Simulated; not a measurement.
## Two runs on AlAu

System: AlAu (Pm-3m, 2 atoms in the cell).
Method of the first run: Kohn-Sham DFT of a periodic cell, PBE0, built-in PAW, no spin polarisation.

The structure derives from a Materials Project entry. Text and figures count atoms from 1; the logs count them from 0 in places.

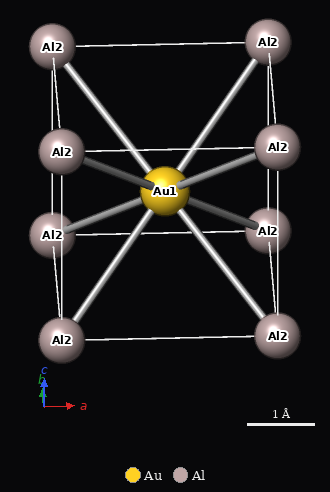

Fig. 1: The input geometry (ball-and-stick view of the cell of the calculation, seen at an oblique angle; atoms are numbered from 1 in the order of the input). An atom can appear more than once, as a periodic image. Near neighbours in the periodic cell (some may lie outside the picture): Au has 8 Al at 2.79 Å; Al has 8 Au at 2.79 Å.

The input, the first run:
```yaml
crystal:
  lattice:
    - [3.223942, 0.0, 0.0]
    - [0.0, 3.223942, 0.0]
    - [0.0, 0.0, 3.223942]
  atoms:
    - { symbol: Au, position: [0.5, 0.5, 0.5] }
    - { symbol: Al, position: [0.0, 0.0, 0.0] }
hamiltonian:
  xc: pbe0
  pseudopotentials: { kind: paw }
kpoints:
  mp_grid: { grid: [4, 4, 4] }
scf:
  occupations: { method: fermi_dirac, width: 0.05 }
output:
  forces: true
  stress: true
  eigenvalues: true
```

Hardware: 1 × NVIDIA H100 80GB HBM3, 2 threads of AMD EPYC (Zen 3), 1656 GiB of memory available, shared host.

Output, shortened to warnings, some set-up lines, iterations and results (the first run):
```
Warning: output.stress: scf.convergence.dr2_threshold = 1e-7 eV (the SCF's general default) is looser than the 2e-10 eV advised for a printed stress (1e-10 eV for each atom of the cell: 2). What an SCF threshold leaves in a stress goes as its square root, and in the free energy as the threshold itself, and one threshold admits the most on a small cell: of the crystals measured, under no hybrid …
Warning: output.stress: scf.exx.energy_threshold = 1e-6 eV is looser than the 2e-8 eV advised for a stress under a hybrid functional (1e-8 eV for each atom of the cell: 2). Every SCF of the exchange loop can meet its threshold on dr2 while the loop round them stops early: no threshold on dr2 bounds what that leaves in the stress. Set scf.exx.energy_threshold to 2e-8 eV or tighter. The threshold …
Basis set: ecut = 420 eV, 691 PW (Γ), exchange–correlation on 48×48×48 points (8 copies of the dense FFT grid, shifted against one another)
Symmetry: 48 space group operations
k-points: 10 of 64
Initial density: superposition of atomic densities (neutral atoms: chi_scale 0, normalization atom), corrected by the library's trained network
[...]
SCF iter   1: F=—  HF=-13687.274745 eV  |F-HF|=—  |Δ(HF+E_count)|=         —  Δρ=6.18e-3  dr2=9.91e-3  ethr=1.77e-3  ⟨swp⟩=8.0  Hψ=638  notcnv=0
SCF iter   2: F=—  HF=-13687.271957 eV  |F-HF|=—  |Δ(HF+E_count)|=   2.79e-3  Δρ=2.09e-3  dr2=1.62e-3  ethr=4.51e-5  ⟨swp⟩=3.5  Hψ=375  notcnv=0
SCF iter   3: F=—  HF=-13687.271704 eV  |F-HF|=—  |Δ(HF+E_count)|=   2.53e-4  Δρ=1.39e-3  dr2=5.69e-4  ethr=7.35e-6  ⟨swp⟩=4.0  Hψ=341  notcnv=0
SCF iter   4: F=—  HF=-13687.271589 eV  |F-HF|=—  |Δ(HF+E_count)|=   1.15e-4  Δρ=2.89e-4  dr2=7.22e-6  ethr=3.24e-8  ⟨swp⟩=3.6  Hψ=601  notcnv=0
SCF iter   5: F=—  HF=-13687.271593 eV  |F-HF|=—  |Δ(HF+E_count)|=   4.03e-6  Δρ=1.48e-5  dr2=2.68e-8  ethr=3.24e-8  ⟨swp⟩=2.5  Hψ=268  notcnv=0
[... 10 lines ...]
SCF iter   2: F=—  HF=-13687.800429 eV  |F-HF|=—  |Δ(HF+E_count)|=   2.63e-7  Δρ=2.43e-5  dr2=9.67e-8  ethr=1.06e-8  ⟨swp⟩=3.3  Hψ=329  notcnv=0
SCF iter   3: F=—  HF=-13687.800429 eV  |F-HF|=—  |Δ(HF+E_count)|=   5.69e-8  Δρ=1.30e-5  dr2=1.21e-8  ethr=3.47e-10  ⟨swp⟩=3.2  Hψ=300  notcnv=0
SCF iter   4: F=—  HF=-13687.800429 eV  |F-HF|=—  |Δ(HF+E_count)|=   2.16e-9  Δρ=6.97e-6  dr2=2.04e-8  ethr=5.29e-11  ⟨swp⟩=4.1  Hψ=436  notcnv=0
SCF iter   5: F=-13687.800429 eV  HF=-13687.800429 eV  |F-HF|=9.37e-10  |Δ(HF+E_count)|=   7.10e-9  Δρ=1.61e-6  dr2=1.07e-9  ethr=5.29e-11  ⟨swp⟩=3.0  Hψ=309  notcnv=0
SCF 3 converged in 5 iterations: F = -13687.800429 eV  dr2 = 1.07e-9
  Residual-converged pass: ⟨swp⟩=2.6  Hψ=268  notcnv=0  max |occ|·‖R‖ = 2.4e-6 eV (tolerance 2.4e-6 eV)  dr2=1.04e-9  dr2_onsite=9.64e-11  max |Δocc| = 6.8e-13
hybrid outer 2: dexx = +5.504e-7 eV, tail = 1.41e-8 eV, Δε = 3.59e-3 eV (about 8.68e-5 eV left of the loop's levels)
hybrid SCF converged: 2 outer / 10 inner (+7 warm-up), last move |dexx| = 5.50e-7 eV, tail = 1.41e-8 eV
Stability not checked: this state was not tested for a lower state beside it, because the functional holds exact exchange (a hybrid, or Hartree-Fock), whose exchange loop this test does not read (fock_operator; see scf.lower_state_search)
Free energy (F): -13687.800429 eV
Frozen-core exchange: fock
Harris-Foulkes:  -13687.800429 eV  (|F-HF|=9.37e-10)
Internal energy: -13687.794916 eV  (E = F + TS)
E sigma→0 (E₀):  -13687.797673 eV
Entropy (-TS):   -0.005513 eV (-2.757 meV/atom)
Fermi energy:    15.684399 eV
--- Per-component energies (eV) ---
  E_band       = -358.042466
  E_kinetic    = 627.719567
  E_local      = -2471.988881  (includes V_loc(G=0)·N_el)
  E_nonlocal   = 81.559966
  E_hartree    = 1066.406805
  E_xc         = -207.416288
  E_vxc        = -235.780641  (∫ρ·V_xc dr)
  E_exx        = -83.266574  (= α·E_x^exact, valence–valence)
  E_paw        = -10150.230958  (= ΣΔE_a)
  E_vpaw       = -325.832771  (= ΣTr[D̂ρ^β])
  E_aug_tail   = 0.001420  (compensation charges beyond the density's cutoff)
  E_ewald      = -2548.615092
  E_core_change = -1.964881  (= ΣΔE_core)
  E_smearing   = -0.005513  (= −TS)
  E_closure    = -0.000001  (closes the sum)
  Σ components = -13687.800429   (vs F -13687.800429, Δ=0.00e0)
--- Forces (eV/Å), atoms counted from 1 ---
  atom   1  Au     0.00000000     0.00000000     0.00000000
  atom   2  Al     0.00000000     0.00000000     0.00000000
  max |Σ_I F_I| component: 9.47e-30 eV/Å
--- Stress (GPa, compression-positive) ---
       -6.091023      -0.000000       0.000000
        0.000000      -6.091023       0.000000
       -0.000000       0.000000      -6.091023
  P = ⅓ Tr σ = -6.0910 GPa (-60.910 kbar)
```

The second run used a changed input.

The two runs side by side:

```csv
quantity,the first run,the second run
outcome,converged,converged
free energy per atom (eV),−6843.9002,−6850.5646
"energy per atom, smearing taken to zero (eV)",−6843.8988,−6850.5632
gap on the mesh (eV),0.00,0.00
pressure (GPa),−6.09,−8.29
largest force (eV/Å),0.000,0.000
SCF iterations,17,20
irreducible k-points,10,10
plane waves at Γ,691,847
wall time (shared host),10 s,39 s
```

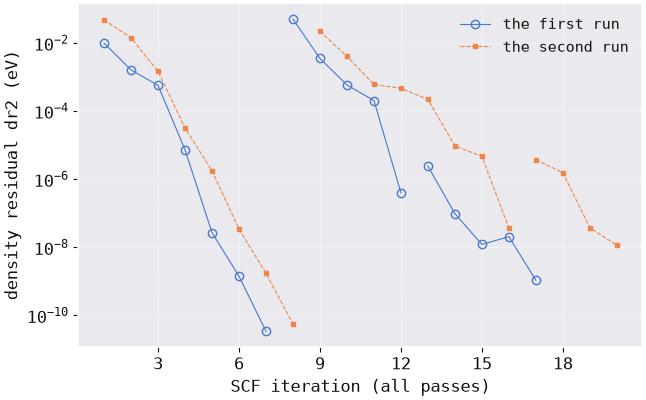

Fig. 2: Convergence of the two runs: density residual dr2 against the SCF iteration. A break in a curve parts two SCF passes. The first run takes 17 iterations in all, and the second run takes 20.

Which change of the input explains these differences?

The change (lines with − go, lines with + come):
```diff
-  xc: pbe0
+  xc: r2scan0
```

The total energies belong to different methods, so their difference says nothing on which is more stable or more accurate. The pressure goes from −6.09 to −8.29 GPa. The functional changes from PBE0 to r2scan0. The SCF takes 20 iterations against 17. The default cutoff goes from 420 to 500 eV with the change. The plane waves at Γ go from 691 to 847. On the same kind of shared host the second run took about 3.9 times as long.

Output, shortened to warnings, some set-up lines, iterations and results (the second run):
```
Warning: output.stress: scf.convergence.dr2_threshold = 1e-7 eV (the SCF's general default) is looser than the 2e-10 eV advised for a printed stress (1e-10 eV for each atom of the cell: 2). What an SCF threshold leaves in a stress goes as its square root, and in the free energy as the threshold itself, and one threshold admits the most on a small cell: of the crystals measured, under no hybrid …
Warning: output.stress: scf.exx.energy_threshold = 1e-6 eV is looser than the 2e-8 eV advised for a stress under a hybrid functional (1e-8 eV for each atom of the cell: 2). Every SCF of the exchange loop can meet its threshold on dr2 while the loop round them stops early: no threshold on dr2 bounds what that leaves in the stress. Set scf.exx.energy_threshold to 2e-8 eV or tighter. The threshold …
Basis set: ecut = 500 eV, 847 PW (Γ), exchange–correlation on 96×96×96 points (64 copies of the dense FFT grid, shifted against one another)
Symmetry: 48 space group operations
k-points: 10 of 64
Initial density: superposition of atomic densities (neutral atoms: chi_scale 0, normalization atom), corrected by the library's trained network
[...]
SCF iter   1: F=—  HF=-13704.297097 eV  |F-HF|=—  |Δ(HF+E_count)|=         —  Δρ=8.86e-3  dr2=4.81e-2  dr2_τ=1.47e-2  ethr=1.77e-3  ⟨swp⟩=8.0  Hψ=651  notcnv=0
SCF iter   2: F=—  HF=-13704.313455 eV  |F-HF|=—  |Δ(HF+E_count)|=   1.64e-2  Δρ=6.92e-3  dr2=1.42e-2  dr2_τ=3.10e-3  ethr=2.19e-4  ⟨swp⟩=3.8  Hψ=410  notcnv=0
SCF iter   3: F=—  HF=-13704.310507 eV  |F-HF|=—  |Δ(HF+E_count)|=   2.95e-3  Δρ=2.19e-3  dr2=1.46e-3  dr2_τ=1.18e-4  ethr=6.47e-5  ⟨swp⟩=3.1  Hψ=338  notcnv=0
SCF iter   4: F=—  HF=-13704.310491 eV  |F-HF|=—  |Δ(HF+E_count)|=   1.62e-5  Δρ=4.58e-4  dr2=3.20e-5  dr2_τ=3.84e-6  ethr=1.48e-7  ⟨swp⟩=3.1  Hψ=559  notcnv=0
SCF iter   5: F=—  HF=-13704.310511 eV  |F-HF|=—  |Δ(HF+E_count)|=   2.06e-5  Δρ=9.92e-5  dr2=1.75e-6  dr2_τ=2.53e-7  ethr=1.45e-7  ⟨swp⟩=2.8  Hψ=274  notcnv=0
[... 13 lines ...]
SCF iter   1: F=—  HF=-13701.129160 eV  |F-HF|=—  |Δ(HF+E_count)|=         —  Δρ=7.89e-5  dr2=3.74e-6  dr2_τ=4.88e-7  ethr=2.93e-7  ⟨swp⟩=3.0  Hψ=336  notcnv=0
SCF iter   2: F=—  HF=-13701.129159 eV  |F-HF|=—  |Δ(HF+E_count)|=   5.32e-7  Δρ=2.07e-5  dr2=1.55e-6  dr2_τ=8.01e-9  ethr=1.03e-8  ⟨swp⟩=3.0  Hψ=320  notcnv=0
SCF iter   3: F=—  HF=-13701.129189 eV  |F-HF|=—  |Δ(HF+E_count)|=   2.97e-5  Δρ=1.09e-5  dr2=3.73e-8  dr2_τ=5.24e-9  ethr=1.07e-10  ⟨swp⟩=4.2  Hψ=434  notcnv=0
SCF iter   4: F=-13701.129189 eV  HF=-13701.129189 eV  |F-HF|=6.20e-10  |Δ(HF+E_count)|=   4.76e-9  Δρ=3.55e-6  dr2=1.15e-8  dr2_τ=1.00e-9  ethr=1.07e-10  ⟨swp⟩=2.2  Hψ=264  …
SCF 3 converged in 4 iterations: F = -13701.129189 eV  dr2 = 1.15e-8
  Residual-converged pass: ⟨swp⟩=3.0  Hψ=305  notcnv=0  max |occ|·‖R‖ = 2.3e-6 eV (tolerance 2.4e-6 eV)  dr2=1.14e-8  dr2_τ=9.94e-10  dr2_onsite=6.06e-10  max |Δocc| = 1.9e-14
hybrid outer 2: dexx = +2.130e-7 eV, tail = 3.12e-8 eV, Δε = 2.37e-3 eV (about 1.24e-4 eV left of the loop's levels)
hybrid SCF converged: 2 outer / 12 inner (+8 warm-up), last move |dexx| = 2.13e-7 eV, tail = 3.12e-8 eV
Stability not checked: this state was not tested for a lower state beside it, because the functional holds exact exchange (a hybrid, or Hartree-Fock), whose exchange loop this test does not read (fock_operator; see scf.lower_state_search)
Free energy (F): -13701.129189 eV
Frozen-core exchange: fock
Harris-Foulkes:  -13701.129189 eV  (|F-HF|=6.20e-10)
Internal energy: -13701.123804 eV  (E = F + TS)
E sigma→0 (E₀):  -13701.126496 eV
Entropy (-TS):   -0.005385 eV (-2.693 meV/atom)
Fermi energy:    15.726964 eV
--- Per-component energies (eV) ---
  E_band       = -372.612118
  E_kinetic    = 628.036007
  E_local      = -2475.188721  (includes V_loc(G=0)·N_el)
  E_nonlocal   = 81.757904
  E_hartree    = 1069.187198
  E_xc         = -198.619086
  E_vxc        = -260.918966  (∫ρ·V_xc dr)
  E_exx        = -83.361417  (= α·E_x^exact, valence–valence)
  E_paw        = -10172.205127  (= ΣΔE_a)
  E_vpaw       = -334.379250  (= ΣTr[D̂ρ^β])
  E_aug_tail   = 0.000675  (compensation charges beyond the density's cutoff)
  E_vtau       = 16.427335  (kinetic-family band-sum trace: ∫τ·v_τ [+ j·A + Jᵃ·Aᵃ] dr)
  E_ewald      = -2548.615092
  E_core_change = -2.116150  (= ΣΔE_core)
  E_smearing   = -0.005385  (= −TS)
  E_closure    = 0.000005  (closes the sum)
  Σ components = -13701.129189   (vs F -13701.129189, Δ=-1.82e-12)
--- Forces (eV/Å), atoms counted from 1 ---
  atom   1  Au    -0.00000000    -0.00000000     0.00000000
  atom   2  Al    -0.00000000    -0.00000000     0.00000000
  max |Σ_I F_I| component: 6.06e-28 eV/Å
--- Stress (GPa, compression-positive) ---
       -8.294726       0.000000       0.000000
        0.000000      -8.294726       0.000000
        0.000000       0.000000      -8.294726
  P = ⅓ Tr σ = -8.2947 GPa (-82.947 kbar)
```

For both runs: Warnings: the exchange loop's threshold is looser than advised for the stress; the SCF threshold is looser than advised for the printed stress. Spin–orbit coupling is left out, which matters for Au. The k-point mesh may be coarse for a cell of this size, so the results may not be converged.
